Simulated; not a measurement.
## From Ag to K

System: Ag (P6₃/mmc, 2 atoms in the cell).
Method of the first run: DFT PBEsol, scalar-relativistic, plane waves, PAW, no spin polarisation.
System of the second run: K (P6₃/mmc, 2 atoms in the cell).

On the first run: The structure was made by swapping elements on the sites of another compound; it need not be a known phase. On the second run: The structure was made by swapping elements on the sites of another compound; it need not be a known phase. It belongs to a series of runs on one base structure; here: Cu -> K on all its sites, cell and atoms relaxed. Text and figures count atoms from 1; the logs count them from 0 in places.

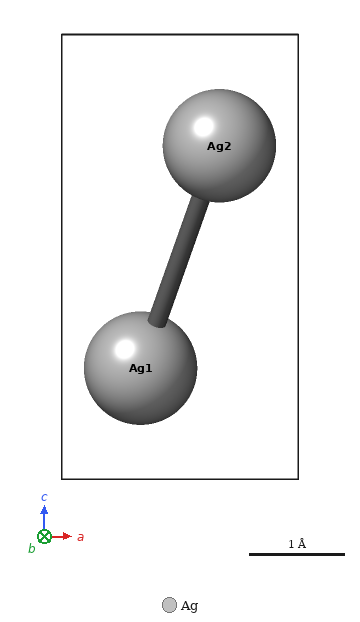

The starting structure (ball-and-stick view of the cell of the calculation, along the b axis; atoms are numbered from 1 in the order of the input). An atom can appear more than once, as a periodic image.

## The input, the first run
```yaml
crystal:
  lattice:
    - [2.8744896845, 0.0, 0.0]
    - [-1.4372448422, 2.4893810897, 0.0]
    - [0.0, 0.0, 4.6823587355]
  atoms:
    - { symbol: Ag, position: [0.3333333333, 0.6666666667, 0.25] }
    - { symbol: Ag, position: [0.6666666667, 0.3333333333, 0.75] }
basis:
  ecutwfc: 420
kpoints:
  mp_grid: { grid: [18, 18, 10] }
hamiltonian:
  xc: pbesol
scf:
  occupations: { method: gaussian, width: 0.1 }
output:
  forces: true
  stress: true
  eigenvalues: true
relax:
  adjacent_minimum: "off"
  f_tol: 0.01
  max_steps: 60
  cell: { stress_tol: 0.1 }
```

Launched with:
```bash
dft run input.yaml --threads 1 --pin off --max-ram 2560MiB --backend cpu --events-out ev --progress --plain --runs-dir out
```

Hardware: 1 thread of Intel Xeon (Sapphire Rapids), 32 GiB of memory available, shared host.

## Output, shortened to warnings, some set-up lines, iterations and results (the first run)
```
Basis set: ecut = 420 eV, 663 PW (Γ), exchange–correlation on 40×40×64 points (8 copies of the dense FFT grid, shifted against one another)
Symmetry: 24 space group operations
k-points: 222 of 3240
Initial density: superposition of atomic densities (neutral atoms: chi_scale 0, normalization atom), corrected by the library's trained network
[...]
SCF iter   1: F=—  HF=-15044.490195 eV  |F-HF|=—  |Δ(HF+E_count)|=         —  Δρ=9.88e-3  dr2=2.98e-2  ethr=1.77e-3  ⟨swp⟩=4.5  Hψ=18665  notcnv=0
SCF iter   2: F=—  HF=-15044.482437 eV  |F-HF|=—  |Δ(HF+E_count)|=   7.76e-3  Δρ=2.66e-3  dr2=2.07e-3  ethr=7.86e-5  ⟨swp⟩=2.3  Hψ=9566  notcnv=0
SCF iter   3: F=—  HF=-15044.481893 eV  |F-HF|=—  |Δ(HF+E_count)|=   5.44e-4  Δρ=1.07e-3  dr2=1.92e-4  ethr=5.45e-6  ⟨swp⟩=2.2  Hψ=6634  notcnv=0  defer=3
SCF iter   4: F=—  HF=-15044.481877 eV  |F-HF|=—  |Δ(HF+E_count)|=   1.61e-5  Δρ=1.54e-4  dr2=3.99e-6  ethr=5.05e-7  ⟨swp⟩=2.8  Hψ=9936  notcnv=0  defer=3
SCF iter   5: F=—  HF=-15044.481869 eV  |F-HF|=—  |Δ(HF+E_count)|=   8.03e-6  Δρ=3.46e-5  dr2=4.01e-7  ethr=1.05e-8  ⟨swp⟩=2.9  Hψ=10673  notcnv=0  defer=3
[... 16 lines ...]
SCF iter   2: F=—  HF=-15044.482139 eV  |F-HF|=—  |Δ(HF+E_count)|=   3.03e-6  Δρ=7.05e-6  dr2=4.52e-9  ethr=3.20e-11  ⟨swp⟩=2.0  Hψ=8886  notcnv=0
SCF iter   3: F=—  HF=-15044.482139 eV  |F-HF|=—  |Δ(HF+E_count)|=   2.70e-9  Δρ=8.77e-7  dr2=2.43e-10  ethr=1.19e-11  ⟨swp⟩=2.2  Hψ=6768  notcnv=0
SCF iter   4: F=-15044.482139 eV  HF=-15044.482139 eV  |F-HF|=1.46e-11  |Δ(HF+E_count)|=  1.82e-11  Δρ=4.48e-7  dr2=4.02e-11  ethr=1.00e-12  ⟨swp⟩=4.2  Hψ=17261  notcnv=0
SCF 4 converged in 4 iterations: F = -15044.482139 eV  dr2 = 4.02e-11
relax step   4: F+E_penalty+E_count = -15044.48213882 eV  Δ(F+E_penalty+E_count) = +3.376e-5 eV  max|allowed force component| = 3.021e-17 eV/Å  Δτ_max = 0.0000 Å  P = +0.031 …
basis re-selected at this cell: Δ(F+E_penalty+E_count) = +3.376e-5 eV, ΔP = +0.001 GPa vs the last step (what re-selecting the basis moved, of the pressure what is left beyond the Pulay correction that the steps carried, after the strain that the cell walked since its last selection, with what the …
SCF converged after 4 iterations
Free energy (F): -15044.482139 eV
Harris-Foulkes:  -15044.482139 eV  (|F-HF|=1.46e-11)
Internal energy: -15044.477526 eV  (E = F + TS)
E sigma→0 (E₀):  -15044.479833 eV
Entropy (-TS):   -0.004612 eV (-2.306 meV/atom)
Fermi energy:    17.611443 eV
--- Per-component energies (eV) ---
  E_band       = -456.935718
  E_kinetic    = 1054.989452
  E_local      = -4322.425487  (includes V_loc(G=0)·N_el)
  E_nonlocal   = 164.905351
  E_hartree    = 1968.417359
  E_xc         = -367.672613
  E_vxc        = -469.150004  (∫ρ·V_xc dr)
  E_paw        = -7668.920809  (= ΣΔE_a)
  E_vpaw       = -822.090695  (= ΣTr[D̂ρ^β])
  E_aug_tail   = 0.000600  (compensation charges beyond the density's cutoff)
  E_ewald      = -5874.416858
  E_core_change = 0.645478  (= ΣΔE_core)
  E_smearing   = -0.004612  (= −TS)
  E_closure    = 0.000000  (closes the sum)
  Σ components = -15044.482139   (vs F -15044.482139, Δ=0.00e0)
--- Forces (eV/Å), atoms counted from 1 ---
  atom   1  Ag     0.00000000    -0.00000000     0.00000000
  atom   2  Ag    -0.00000000     0.00000000     0.00000000
  max |Σ_I F_I| component: 2.31e-18 eV/Å
--- Stress (GPa, compression-positive) ---
        0.002706       0.000000       0.000000
        0.000000       0.002706       0.000000
        0.000000       0.000000       0.086397
  P = ⅓ Tr σ = 0.0306 GPa (0.306 kbar)
--- Relaxed structure (3 steps of the walk, 3 accepted, 1 SCFs on fresh bases) ---
  F+E_penalty+E_count = -15044.48213882 eV   max|allowed force component| = 3.021e-17 eV/Å   (the final SCF, on the basis selected at the relaxed cell)
  cell:  # Å, volume = 33.3872 Å³
    - [2.867536735776005, -2.879761937643986e-11, 0.0]
    - [-1.433768367863063, 2.4833596594815246, 0.0]
    - [0.0, 0.0, 4.688476803712533]
  atoms:
    - { symbol: Ag, position: [0.3333333333333333, 0.6666666666666666, 0.25000000000000006] }
    - { symbol: Ag, position: [0.6666666666666667, 0.33333333333333337, 0.7500000000000002] }
```

For the second run the input was changed thus:
```diff
-    - [2.8744896845, 0.0, 0.0]
-    - [-1.4372448422, 2.4893810897, 0.0]
-    - [0.0, 0.0, 4.6823587355]
+    - [4.6668633348, 0.0, 0.0]
+    - [-2.3334316674, 4.0416222039, 0.0]
+    - [0.0, 0.0, 7.4392133941]
-    - { symbol: Ag, position: [0.3333333333, 0.6666666667, 0.25] }
-    - { symbol: Ag, position: [0.6666666667, 0.3333333333, 0.75] }
+    - { symbol: K, position: [0.3333333333, 0.6666666667, 0.25] }
+    - { symbol: K, position: [0.6666666667, 0.3333333333, 0.75] }
-  mp_grid: { grid: [18, 18, 10] }
+  mp_grid: { grid: [12, 12, 6] }
```

How does the second run compare with the first run?

The total energies belong to different systems, so their difference says nothing on which is more stable or more accurate. The volume per atom goes from 16.69 to 71.34 Å³. The SCF takes 19 iterations over all geometry steps against 18. The irreducible k-points go from 222 to 76.

## Output, shortened to warnings, some set-up lines, iterations and results (the second run)
```
Basis set: ecut = 420 eV, 2755 PW (Γ), exchange–correlation on 64×64×100 points (8 copies of the dense FFT grid, shifted against one another)
Symmetry: 24 space group operations
k-points: 76 of 864
Initial density: superposition of atomic densities (neutral atoms: chi_scale 0, normalization atom), corrected by the library's trained network
[...]
SCF iter   1: F=—  HF=-3032.061510 eV  |F-HF|=—  |Δ(HF+E_count)|=         —  Δρ=1.22e-3  dr2=1.04e-3  ethr=1.77e-3  ⟨swp⟩=6.3  Hψ=6500  notcnv=0
SCF iter   2: F=—  HF=-3032.060456 eV  |F-HF|=—  |Δ(HF+E_count)|=   1.05e-3  Δρ=5.46e-4  dr2=1.85e-4  ethr=5.78e-6  ⟨swp⟩=2.2  Hψ=2201  notcnv=0
SCF iter   3: F=—  HF=-3032.060450 eV  |F-HF|=—  |Δ(HF+E_count)|=   5.79e-6  Δρ=1.43e-4  dr2=3.75e-5  ethr=1.03e-6  ⟨swp⟩=1.7  Hψ=1282  notcnv=0
SCF iter   4: F=—  HF=-3032.060467 eV  |F-HF|=—  |Δ(HF+E_count)|=   1.66e-5  Δρ=4.72e-5  dr2=7.04e-6  ethr=2.08e-7  ⟨swp⟩=2.0  Hψ=1426  notcnv=0
SCF iter   5: F=-3032.060467 eV  HF=-3032.060467 eV  |F-HF|=2.29e-8  |Δ(HF+E_count)|=   3.04e-7  Δρ=7.23e-6  dr2=6.57e-8  ethr=3.91e-8  ⟨swp⟩=1.0  Hψ=980  notcnv=0
[... 17 lines ...]
SCF iter   3: F=—  HF=-3032.061702 eV  |F-HF|=—  |Δ(HF+E_count)|=   1.40e-7  Δρ=4.49e-7  dr2=4.90e-10  ethr=1.19e-11  ⟨swp⟩=2.7  Hψ=1580  notcnv=0
SCF iter   4: F=—  HF=-3032.061702 eV  |F-HF|=—  |Δ(HF+E_count)|=   2.68e-9  Δρ=3.51e-7  dr2=8.73e-11  ethr=2.72e-12  ⟨swp⟩=2.0  Hψ=1498  notcnv=0
SCF iter   5: F=-3032.061702 eV  HF=-3032.061702 eV  |F-HF|=4.09e-12  |Δ(HF+E_count)|=   3.48e-9  Δρ=4.21e-8  dr2=2.83e-12  ethr=1.00e-12  ⟨swp⟩=4.5  Hψ=3795  notcnv=0
SCF 4 converged in 5 iterations: F = -3032.061702 eV  dr2 = 2.83e-12
relax step   4: F+E_penalty+E_count = -3032.06170227 eV  Δ(F+E_penalty+E_count) = -4.664e-6 eV  max|allowed force component| = 1.156e-18 eV/Å  Δτ_max = 0.0000 Å  P = -0.010 …
basis re-selected at this cell: Δ(F+E_penalty+E_count) = -4.664e-6 eV, ΔP = +0.000 GPa vs the last step (what re-selecting the basis moved, of the pressure what is left beyond the Pulay correction that the steps carried, after the strain that the cell walked since its last selection, with what the …
SCF converged after 5 iterations
Free energy (F): -3032.061702 eV
Harris-Foulkes:  -3032.061702 eV  (|F-HF|=4.09e-12)
Internal energy: -3032.054178 eV  (E = F + TS)
E sigma→0 (E₀):  -3032.057940 eV
Entropy (-TS):   -0.007524 eV (-3.762 meV/atom)
Fermi energy:    1.814681 eV
--- Per-component energies (eV) ---
  E_band       = -282.592411
  E_kinetic    = 503.901754
  E_local      = -1496.026710  (includes V_loc(G=0)·N_el)
  E_nonlocal   = 27.658452
  E_hartree    = 532.042334
  E_xc         = -263.969443
  E_vxc        = -323.371717  (∫ρ·V_xc dr)
  E_paw        = -1523.630371  (= ΣΔE_a)
  E_vpaw       = -58.838791  (= ΣTr[D̂ρ^β])
  E_aug_tail   = -0.000006  (compensation charges beyond the density's cutoff)
  E_ewald      = -812.245957
  E_core_change = 0.215770  (= ΣΔE_core)
  E_smearing   = -0.007524  (= −TS)
  E_closure    = -0.000000  (closes the sum)
  Σ components = -3032.061702   (vs F -3032.061702, Δ=0.00e0)
--- Forces (eV/Å), atoms counted from 1 ---
  atom   1  K      0.00000000     0.00000000     0.00000000
  atom   2  K      0.00000000    -0.00000000     0.00000000
  max |Σ_I F_I| component: 5.78e-19 eV/Å
--- Stress (GPa, compression-positive) ---
       -0.015961       0.000000       0.000000
        0.000000      -0.015961       0.000000
        0.000000       0.000000       0.001390
  P = ⅓ Tr σ = -0.0102 GPa (-0.102 kbar)
--- Relaxed structure (3 steps of the walk, 3 accepted, 1 SCFs on fresh bases) ---
  F+E_penalty+E_count = -3032.06170227 eV   max|allowed force component| = 1.156e-18 eV/Å   (the final SCF, on the basis selected at the relaxed cell)
  cell:  # Å, volume = 142.6730 Å³
    - [4.659663868739416, 0.0, 0.0]
    - [-2.329831934369708, 4.035387283424811, 0.0]
    - [0.0, 0.0, 7.5875577697309975]
  atoms:
[...]
```

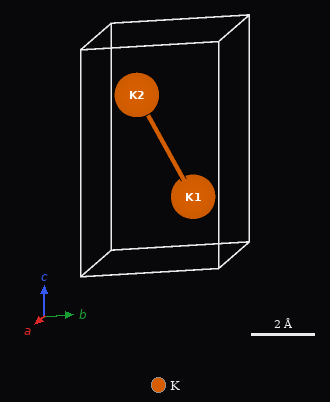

The input structure of the second run (ball-and-stick view of the cell of the calculation, seen slightly off an axis; atoms are numbered from 1 in the order of the input). An atom can appear more than once, as a periodic image.

## The two runs side by side

| quantity | the first run | the second run |
| --- | --- | --- |
| outcome | converged | converged |
| free energy per atom (eV) | −7522.2411 | −1516.0309 |
| energy per atom, smearing taken to zero (eV) | −7522.2399 | −1516.0290 |
| gap on the mesh (eV) | 0.00 | 0.00 |
| pressure (GPa) | 0.03 | −0.01 |
| volume per atom (Å³) | 16.69 | 71.34 |
| largest force (eV/Å) | 0.000 | 0.000 |
| SCF iterations | 18 | 19 |
| irreducible k-points | 222 | 76 |
| wall time (shared host) | 19 s | 18 s |
